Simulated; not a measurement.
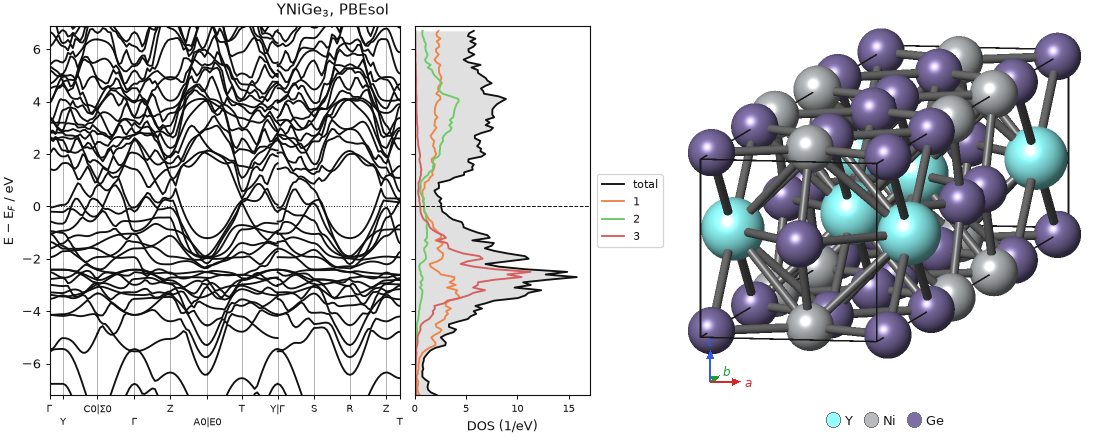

Band structure and density of states, beside the structure. Energies are counted from the Fermi level. The partial curves are projected on Löwdin-orthogonalised atomic shells.

Calculation on YNiGe$_{3}$, space group Cmmm, 10 atoms in the cell.

Level of theory: DFT PBEsol, scalar-relativistic, plane waves, PAW, no spin polarisation, 10×10×10 k mesh, 420 eV cutoff, Gaussian smearing of 0.1 eV.

Assign each number in the legend. The candidates: Ge 4p, Ni 3d, Y 4d.

1 is Ge 4p; 2 is Y 4d; 3 is Ni 3d.

Metal, semiconductor or insulator?

A metal: 3 bands cross the Fermi level along this path.

The run has no spin polarisation, so a magnetic state may lie lower.

Cost: a run of the PBEsol single point behind this took 8.4 min on 2 threads of Intel Xeon Platinum 8259CL (Skylake/Cascade Lake). Shared host; development build.
